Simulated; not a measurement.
**Run report: Mo, geometry relaxation (part 3 of 3)**

Continued. System: Mo (slab, 20 atoms in the cell). Method: DFT PBE+D3(BJ), scalar-relativistic, plane waves, PAW, no spin polarisation; cutoff 420 eV, 5×5×1 k-mesh, Gaussian smearing of 0.1 eV. The structure derives from an entry of the Crystallography Open Database. The input holds or restrains some coordinates. It belongs to a series of runs on one base structure; here: clean slab, lower half held.

Geometry of the input (Å; fractional positions):
```
6.2604  0.0000  0.0000
0.0000  6.2604  0.0000
0.0000  0.0000  23.2604
Mo 0.2500  0.7500  0.3654
Mo 0.2500  0.2500  0.3654
Mo 0.7500  0.7500  0.3654
Mo 0.7500  0.2500  0.3654
Mo 0.5000  0.5000  0.4327
Mo 0.5000  0.0000  0.4327
Mo 0.0000  0.5000  0.4327
Mo 0.0000  0.0000  0.4327
Mo 0.7500  0.2500  0.5000
Mo 0.7500  0.7500  0.5000
Mo 0.2500  0.2500  0.5000
Mo 0.2500  0.7500  0.5000
Mo 0.0000  0.0000  0.5673
Mo 0.0000  0.5000  0.5673
Mo 0.5000  0.0000  0.5673
Mo 0.5000  0.5000  0.5673
Mo 0.2500  0.7500  0.6346
Mo 0.2500  0.2500  0.6346
Mo 0.7500  0.7500  0.6346
Mo 0.7500  0.2500  0.6346
```

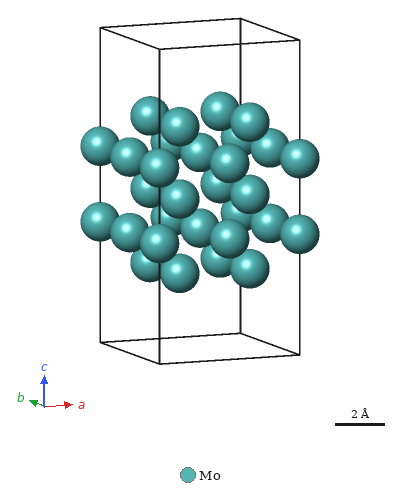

The geometry at step 3 of the log (spheres-only view of the cell of the calculation, with the vacuum cut short, seen slightly off an axis).

### Log, continued
```
  k-point 1: bands = ["-56.5137", "-56.4077", "-56.3893", "-56.3705", "-56.2847", "-56.2164", "-56.2108", "-56.2045", "-56.1918", "-56.1738", "-56.1613", "-56.1418", "-56.0961", "-56.0893", "-56.0785", "-56.0353", "-55.9211", "-55.9125", "-55.9024", "-55.8470", "-31.1276", "-31.1223", "-31.1164", "-31.1152", "-31.0669", "-31.0622", "-30.8604", "-30.8236", "-30.8194", "-30.7844", "-30.7763", "-30.7666", "-30.6877", "-30.6469", "-30.6201", "-30.5508", "-30.5450", "-30.5214", "-30.4974", "-30.4916",
      "-30.4182", "-30.4107", "-30.3839", "-30.3767", "-30.3620", "-30.3346", "-30.2561", "-30.2462", "-30.2420", "-30.2330", "-30.2210", "-30.2154", "-30.2076", "-30.1676", "-30.1673", "-30.1509", "-30.0961", "-30.0875", "-30.0634", "-29.9809", "-29.9412", "-29.9357", "-29.9284", "-29.8991", "-29.8912", "-29.8867", "-29.8752", "-29.8363", "-29.8349", "-29.8251", "-29.8212", "-29.7601", "-29.7349", "-29.6963", "-29.6586", "-29.6578", "-29.6468", "-29.6452", "-29.6108", "-29.6052",
      "-1.6723", "-0.3811", "-0.2915", "-0.2002", "-0.1463", "-0.1428", "-0.0913", "-0.0359", "0.0315", "0.1516", "0.4493", "0.5935", "0.7864", "1.1263", "1.1523", "1.1748", "1.2327", "1.2784", "1.2840", "1.3847", "1.5269", "1.5988", "1.6400", "1.6737", "1.7159", "1.7362", "1.7784", "1.8032", "1.8789", "1.9904", "2.0760", "2.3336", "2.3472", "2.4720", "2.6990", "2.7967", "2.8484", "2.8833", "2.9598", "3.0977",
      "3.2201", "3.2633", "3.2704", "3.2780", "3.4542", "3.7387", "3.7451", "3.7765", "3.8325", "3.8805", "4.0096", "4.1360", "4.1554", "4.1691", "4.4103", "4.4526", "4.6480", "4.6828", "4.7720", "4.7809", "4.8420", "4.8716", "4.9373", "5.0899", "5.2957", "5.3157", "5.4117", "5.5901", "5.6909", "5.6953", "5.7648", "5.8683", "5.9385", "6.0376", "6.1970", "6.2170", "6.2675", "6.2694", "6.2972", "6.3625",
      "6.3892", "6.3957", "6.4631", "6.4861", "6.5637", "6.6206", "6.6582", "6.7809"]
  k-point 2: bands = ["-56.4848", "-56.4451", "-56.3835", "-56.3763", "-56.2622", "-56.2339", "-56.2050", "-56.1986", "-56.1977", "-56.1892", "-56.1552", "-56.1478", "-56.0907", "-56.0840", "-56.0694", "-56.0492", "-55.9153", "-55.9082", "-55.8885", "-55.8640", "-31.0595", "-31.0386", "-31.0359", "-31.0261", "-31.0176", "-30.9877", "-30.9619", "-30.9212", "-30.9129", "-30.8866", "-30.7452", "-30.7008", "-30.6887", "-30.6587", "-30.6356", "-30.6230", "-30.5828", "-30.5740", "-30.5443", "-30.5264",
      "-30.3910", "-30.3681", "-30.3620", "-30.3460", "-30.3444", "-30.3287", "-30.2903", "-30.2728", "-30.2684", "-30.2649", "-30.2565", "-30.2543", "-30.2166", "-30.1567", "-30.1497", "-30.1479", "-30.0819", "-30.0317", "-30.0026", "-29.9773", "-29.9349", "-29.9272", "-29.9205", "-29.9080", "-29.8836", "-29.8643", "-29.8609", "-29.8583", "-29.8538", "-29.8428", "-29.7668", "-29.7451", "-29.7430", "-29.6761", "-29.6744", "-29.6645", "-29.6564", "-29.6429", "-29.6403", "-29.6244",
      "-1.1204", "-0.4665", "-0.0830", "-0.0515", "0.0153", "0.2369", "0.3165", "0.4014", "0.4194", "0.4278", "0.5013", "0.7368", "0.8221", "0.9209", "0.9615", "1.0294", "1.0691", "1.0818", "1.1288", "1.1673", "1.2819", "1.4006", "1.6435", "1.6442", "1.7541", "1.8845", "1.9003", "1.9038", "1.9228", "2.0286", "2.1565", "2.2160", "2.5339", "2.6110", "2.6242", "2.6819", "2.8001", "2.8805", "2.9189", "3.1334",
      "3.1390", "3.2047", "3.3599", "3.4077", "3.4883", "3.5780", "3.5860", "3.5942", "3.5989", "3.7639", "3.8275", "3.8536", "3.8827", "3.9392", "4.0068", "4.1058", "4.5317", "4.5452", "4.6798", "4.8239", "4.9168", "5.0080", "5.0598", "5.2028", "5.2256", "5.2491", "5.3250", "5.3883", "5.4355", "5.4938", "5.5761", "5.6275", "5.7457", "5.8337", "5.8602", "5.8718", "5.9864", "5.9976", "6.0587", "6.1025",
      "6.1375", "6.2891", "6.3156", "6.3561", "6.4349", "6.4992", "6.6023", "6.6666"]
  k-point 5: bands = ["-56.4535", "-56.4228", "-56.4228", "-56.4017", "-56.2386", "-56.2191", "-56.2191", "-56.2076", "-56.1894", "-56.1781", "-56.1781", "-56.1657", "-56.0778", "-56.0734", "-56.0734", "-56.0609", "-55.9001", "-55.8941", "-55.8941", "-55.8786", "-31.0013", "-30.9609", "-30.9609", "-30.9526", "-30.9526", "-30.9243", "-30.9061", "-30.8654", "-30.8639", "-30.8354", "-30.8354", "-30.8329", "-30.7021", "-30.6788", "-30.6136", "-30.6136", "-30.6004", "-30.6004", "-30.5614", "-30.5549",
      "-30.5303", "-30.5271", "-30.5192", "-30.5192", "-30.3162", "-30.3162", "-30.3092", "-30.2840", "-30.2491", "-30.2353", "-30.1966", "-30.1966", "-30.1797", "-30.1797", "-30.1759", "-30.1595", "-30.0114", "-30.0029", "-30.0029", "-29.9897", "-29.9448", "-29.9013", "-29.9013", "-29.8840", "-29.8721", "-29.8573", "-29.8535", "-29.8535", "-29.8450", "-29.8450", "-29.8416", "-29.8165", "-29.6845", "-29.6781", "-29.6781", "-29.6702", "-29.6311", "-29.6311", "-29.6304", "-29.6130",
      "-0.4557", "0.0827", "0.0827", "0.2939", "0.6486", "0.6967", "0.7024", "0.7024", "0.7593", "0.8643", "0.9600", "0.9600", "1.0780", "1.0780", "1.0962", "1.3233", "1.3240", "1.3313", "1.4613", "1.4613", "1.6156", "1.6156", "1.7105", "1.7603", "1.7915", "1.7915", "1.9169", "1.9298", "1.9567", "1.9567", "2.0545", "2.1739", "2.2368", "2.2541", "2.3041", "2.3041", "2.3462", "2.3615", "2.4041", "2.4132",
      "2.4132", "2.5579", "2.7226", "2.7226", "2.7462", "2.8546", "2.8546", "3.1080", "3.3312", "3.4487", "3.4937", "3.4937", "4.2010", "4.2640", "4.2640", "4.3053", "4.3172", "4.3172", "4.5845", "4.5910", "4.5942", "4.5942", "4.6239", "4.6267", "4.7135", "4.7531", "4.7531", "4.7596", "5.4496", "5.5547", "5.5547", "5.7516", "5.7906", "5.9572", "5.9572", "5.9659", "6.0780", "6.0780", "6.0839", "6.1951",
      "6.3176", "6.3232", "6.3280", "6.3280", "6.6082", "6.6082", "6.6122", "6.7368"]
--- Relaxed structure (5 steps of the walk, 5 accepted, 0 SCFs on fresh bases) ---
  F+E_penalty+E_count = -99113.88216820 eV   max|allowed force component| = 2.873e-3 eV/Å
  atoms:
    - { symbol: Mo, position: [0.25, 0.75, 0.36542740830000003] }
    - { symbol: Mo, position: [0.25, 0.25, 0.36542740830000003] }
    - { symbol: Mo, position: [0.75, 0.75, 0.36542740830000003] }
    - { symbol: Mo, position: [0.75, 0.25, 0.36542740830000003] }
    - { symbol: Mo, position: [0.5, 0.5, 0.4327137042] }
    - { symbol: Mo, position: [0.5, 0.0, 0.4327137042] }
    - { symbol: Mo, position: [0.0, 0.5, 0.4327137042] }
    - { symbol: Mo, position: [0.0, 0.0, 0.4327137042] }
    - { symbol: Mo, position: [0.75, 0.25, 0.49868836898476365] }
    - { symbol: Mo, position: [0.75, 0.75, 0.49868836898476365] }
    - { symbol: Mo, position: [0.25, 0.25, 0.49868836898476365] }
    - { symbol: Mo, position: [0.25, 0.75, 0.49868836898476365] }
    - { symbol: Mo, position: [1.8842657705221705e-34, 5.239412474156036e-35, 0.5687687318204854] }
    - { symbol: Mo, position: [1.1344049026613068e-34, 0.5, 0.5687687318204854] }
    - { symbol: Mo, position: [0.5, -2.1149921914024364e-35, 0.5687687318204854] }
    - { symbol: Mo, position: [0.5, 0.5, 0.5687687318204854] }
    - { symbol: Mo, position: [0.25, 0.75, 0.6281409580704055] }
    - { symbol: Mo, position: [0.25, 0.25, 0.6281409580704055] }
    - { symbol: Mo, position: [0.75, 0.75, 0.6281409580704055] }
    - { symbol: Mo, position: [0.75, 0.25, 0.6281409580704055] }
```

### Trajectory as extended XYZ (Å, eV, eV/Å), 5 frames, from step=1 to step=5
```
20
Lattice="6.2604 0.0000 0.0000 0.0000 6.2604 0.0000 0.0000 0.0000 23.2604" Properties=species:S:1:pos:R:3:forces:R:3 step=1 energy=-99113.40505
Mo    1.5651    4.6953    8.5000    0.0000   0.0000   1.1287
Mo    1.5651    1.5651    8.5000    0.0000   0.0000   1.1287
Mo    4.6953    4.6953    8.5000    0.0000   0.0000   1.1287
Mo    4.6953    1.5651    8.5000    0.0000   0.0000   1.1287
Mo    3.1302    3.1302   10.0651    0.0000   0.0000  -1.0882
Mo    3.1302    0.0000   10.0651    0.0000   0.0000  -1.0882
Mo    0.0000    3.1302   10.0651    0.0000   0.0000  -1.0882
Mo    0.0000    0.0000   10.0651    0.0000   0.0000  -1.0882
Mo    4.6953    1.5651   11.6302    0.0000   0.0000   0.0000
Mo    4.6953    4.6953   11.6302    0.0000   0.0000   0.0000
Mo    1.5651    1.5651   11.6302    0.0000   0.0000   0.0000
Mo    1.5651    4.6953   11.6302    0.0000   0.0000   0.0000
Mo    0.0000    0.0000   13.1953    0.0000   0.0000   1.0882
Mo    0.0000    3.1302   13.1953    0.0000   0.0000   1.0882
Mo    3.1302    0.0000   13.1953    0.0000   0.0000   1.0882
Mo    3.1302    3.1302   13.1953    0.0000   0.0000   1.0882
Mo    1.5651    4.6953   14.7604    0.0000   0.0000  -1.1287
Mo    1.5651    1.5651   14.7604    0.0000   0.0000  -1.1287
Mo    4.6953    4.6953   14.7604    0.0000   0.0000  -1.1287
Mo    4.6953    1.5651   14.7604    0.0000   0.0000  -1.1287
20
Lattice="6.2604 0.0000 0.0000 0.0000 6.2604 0.0000 0.0000 0.0000 23.2604" Properties=species:S:1:pos:R:3:forces:R:3 step=2 energy=-99113.66773
Mo    1.5651    4.6953    8.5000    0.0000   0.0000   1.0801
Mo    1.5651    1.5651    8.5000    0.0000   0.0000   1.0801
Mo    4.6953    4.6953    8.5000    0.0000   0.0000   1.0801
Mo    4.6953    1.5651    8.5000    0.0000   0.0000   1.0801
Mo    3.1302    3.1302   10.0651    0.0000   0.0000  -0.5937
Mo    3.1302    0.0000   10.0651    0.0000   0.0000  -0.5937
Mo    0.0000    3.1302   10.0651    0.0000   0.0000  -0.5937
Mo    0.0000    0.0000   10.0651    0.0000   0.0000  -0.5937
Mo    4.6953    1.5651   11.6529    0.0000   0.0000  -0.7955
Mo    4.6953    4.6953   11.6529    0.0000   0.0000  -0.7955
Mo    1.5651    1.5651   11.6529    0.0000   0.0000  -0.7955
Mo    1.5651    4.6953   11.6529    0.0000   0.0000  -0.7955
Mo    0.0000    0.0000   13.2607    0.0000   0.0000  -0.6929
Mo    0.0000    3.1302   13.2607    0.0000   0.0000  -0.6929
Mo    3.1302    0.0000   13.2607    0.0000   0.0000  -0.6929
Mo    3.1302    3.1302   13.2607    0.0000   0.0000  -0.6929
Mo    1.5651    4.6953   14.5657    0.0000   0.0000   1.0034
Mo    1.5651    1.5651   14.5657    0.0000   0.0000   1.0034
Mo    4.6953    4.6953   14.5657    0.0000   0.0000   1.0034
Mo    4.6953    1.5651   14.5657    0.0000   0.0000   1.0034
20
Lattice="6.2604 0.0000 0.0000 0.0000 6.2604 0.0000 0.0000 0.0000 23.2604" Properties=species:S:1:pos:R:3:forces:R:3 step=3 energy=-99113.87577
Mo    1.5651    4.6953    8.5000    0.0000   0.0000   0.9240
Mo    1.5651    1.5651    8.5000    0.0000   0.0000   0.9240
Mo    4.6953    4.6953    8.5000    0.0000   0.0000   0.9240
Mo    4.6953    1.5651    8.5000    0.0000   0.0000   0.9240
Mo    3.1302    3.1302   10.0651    0.0000   0.0000  -1.0571
Mo    3.1302    0.0000   10.0651    0.0000   0.0000  -1.0571
Mo    0.0000    3.1302   10.0651    0.0000   0.0000  -1.0571
Mo    0.0000    0.0000   10.0651    0.0000   0.0000  -1.0571
Mo    4.6953    1.5651   11.5929    0.0000   0.0000  -0.0031
Mo    4.6953    4.6953   11.5929    0.0000   0.0000  -0.0031
Mo    1.5651    1.5651   11.5929    0.0000   0.0000  -0.0031
Mo    1.5651    4.6953   11.5929    0.0000   0.0000  -0.0031
Mo    0.0000    0.0000   13.2098    0.0000   0.0000   0.1886
Mo    0.0000    3.1302   13.2098    0.0000   0.0000   0.1886
Mo    3.1302    0.0000   13.2098    0.0000   0.0000   0.1886
Mo    3.1302    3.1302   13.2098    0.0000   0.0000   0.1886
Mo    1.5651    4.6953   14.5999    0.0000   0.0000  -0.0533
Mo    1.5651    1.5651   14.5999    0.0000   0.0000  -0.0533
Mo    4.6953    4.6953   14.5999    0.0000   0.0000  -0.0533
Mo    4.6953    1.5651   14.5999    0.0000   0.0000  -0.0533
20
Lattice="6.2604 0.0000 0.0000 0.0000 6.2604 0.0000 0.0000 0.0000 23.2604" Properties=species:S:1:pos:R:3:forces:R:3 step=4 energy=-99113.88017
Mo    1.5651    4.6953    8.5000    0.0000   0.0000   0.9572
Mo    1.5651    1.5651    8.5000    0.0000   0.0000   0.9572
Mo    4.6953    4.6953    8.5000    0.0000   0.0000   0.9572
Mo    4.6953    1.5651    8.5000    0.0000   0.0000   0.9572
Mo    3.1302    3.1302   10.0651    0.0000   0.0000  -0.8814
Mo    3.1302    0.0000   10.0651    0.0000   0.0000  -0.8814
Mo    0.0000    3.1302   10.0651    0.0000   0.0000  -0.8814
Mo    0.0000    0.0000   10.0651    0.0000   0.0000  -0.8814
Mo    4.6953    1.5651   11.6044    0.0000   0.0000   0.0136
Mo    4.6953    4.6953   11.6044    0.0000   0.0000   0.0136
Mo    1.5651    1.5651   11.6044    0.0000   0.0000   0.0136
Mo    1.5651    4.6953   11.6044    0.0000   0.0000   0.0136
Mo    0.0000    0.0000   13.2403    0.0000   0.0000  -0.0452
Mo    0.0000    3.1302   13.2403    0.0000   0.0000  -0.0452
Mo    3.1302    0.0000   13.2403    0.0000   0.0000  -0.0452
Mo    3.1302    3.1302   13.2403    0.0000   0.0000  -0.0452
Mo    1.5651    4.6953   14.6238    0.0000   0.0000  -0.0441
Mo    1.5651    1.5651   14.6238    0.0000   0.0000  -0.0441
Mo    4.6953    4.6953   14.6238    0.0000   0.0000  -0.0441
Mo    4.6953    1.5651   14.6238    0.0000   0.0000  -0.0441
20
Lattice="6.2604 0.0000 0.0000 0.0000 6.2604 0.0000 0.0000 0.0000 23.2604" Properties=species:S:1:pos:R:3:forces:R:3 step=5 energy=-99113.88217
Mo    1.5651    4.6953    8.5000    0.0000   0.0000   0.9413
Mo    1.5651    1.5651    8.5000    0.0000   0.0000   0.9413
Mo    4.6953    4.6953    8.5000    0.0000   0.0000   0.9413
Mo    4.6953    1.5651    8.5000    0.0000   0.0000   0.9413
Mo    3.1302    3.1302   10.0651    0.0000   0.0000  -0.9416
Mo    3.1302    0.0000   10.0651    0.0000   0.0000  -0.9416
Mo    0.0000    3.1302   10.0651    0.0000   0.0000  -0.9416
Mo    0.0000    0.0000   10.0651    0.0000   0.0000  -0.9416
Mo    4.6953    1.5651   11.5997    0.0000   0.0000   0.0025
Mo    4.6953    4.6953   11.5997    0.0000   0.0000   0.0025
Mo    1.5651    1.5651   11.5997    0.0000   0.0000   0.0025
Mo    1.5651    4.6953   11.5997    0.0000   0.0000   0.0025
Mo    0.0000    0.0000   13.2298    0.0000   0.0000  -0.0029
Mo    0.0000    3.1302   13.2298    0.0000   0.0000  -0.0029
Mo    3.1302    0.0000   13.2298    0.0000   0.0000  -0.0029
Mo    3.1302    3.1302   13.2298    0.0000   0.0000  -0.0029
Mo    1.5651    4.6953   14.6108    0.0000   0.0000   0.0006
Mo    1.5651    1.5651   14.6108    0.0000   0.0000   0.0006
Mo    4.6953    4.6953   14.6108    0.0000   0.0000   0.0006
Mo    4.6953    1.5651   14.6108    0.0000   0.0000   0.0006
```

### Summary

- outcome: converged under the restraints of the input
- electrons treated: 280
- free energy: −99113.8822 eV
- work function, top face: 3.89 eV
- work function, bottom face: 4.05 eV
- Fermi energy: 4.682 eV
- gap on the k-point mesh: none (metallic)
- final volume: 911.65 Å³
- work function (upper face): 3.89 eV
- largest force (length of the vector) at the end, held atoms and coordinates included: 0.942 eV/Å
- hardware: 4 threads of Arm Neoverse V1, 24 GiB of memory available, shared host
- wall time: 3.1 min (CPU time 12 min)
- peak memory: 3 GiB

### Notes

Warnings of the run: the exchange-correlation potential is rough where the density is thin.
